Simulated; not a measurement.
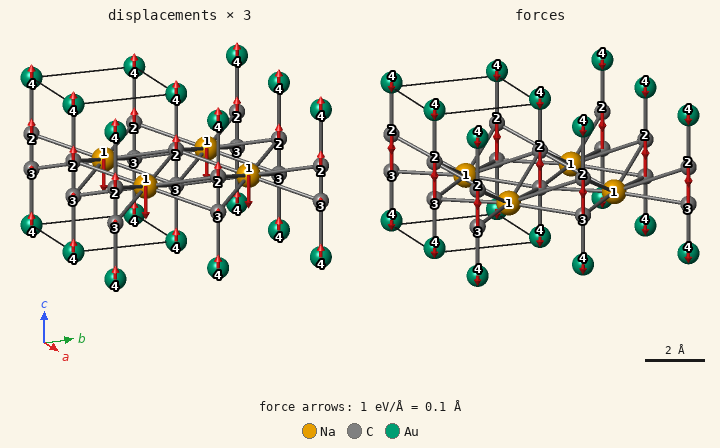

Left: a symmetric starting cell of NaAuC₂, with red arrows for the displacements applied to it (without the part that the change of the cell carries along). Right: the displaced structure with the computed forces. Besides, the cell is strained by −6.4 % along c and +2.6 % across it (volume −1.4 %). A ball-and-stick model of the cell of the calculation, repeated 2 × 2 × 1 with one cell outlined, seen slightly off an axis.

All numbers below come from DFT PBE, scalar-relativistic, plane waves, PAW. Settings: plane-wave cutoff 420 eV; k-point mesh 8 × 8 × 6; occupations gaussian; smearing width 0.02 eV; no spin polarisation.

### Describe the distortion and the response.

Atoms are displaced by up to 0.39 Å (root mean square over those that move 0.23 Å) relative to the cell: Au4 0.16 Å along +c, C2 0.19 Å along +c, Na1 0.39 Å along −c. No relaxation follows. The starting cell wasn't computed here and needn't be at equilibrium, so pressure and forces aren't due to the change alone. The pressure is 11.7 GPa (not all of it need come from the change, since the unchanged cell can be under pressure at this level too). The principal stresses (compression positive) are 35.2 GPa along c and −0.1 GPa across it. The largest force is 11 eV/Å, on C3, along +c. The forces have little in common with the displacements (cosine −0.25). Among the bonded contacts that change: Au–C 1.999 → 1.753 to 1.849 Å, C–Na 2.766 → 2.769 to 3.001 Å, C–C 1.248 → 1.310 Å. The space group (tolerance 0.01 Å) goes from P4/mmm (No. 123) to P4mm (No. 99).

Time and hardware: the PBE single point behind this (4 atoms in its input) took 23 s of wall time on one thread (processor not recorded). Command: `dft run input.yaml --threads 1 --pin off --max-ram 1331MiB --backend cpu --events-out ev --progress --plain --runs-dir out`. The program was a development build.
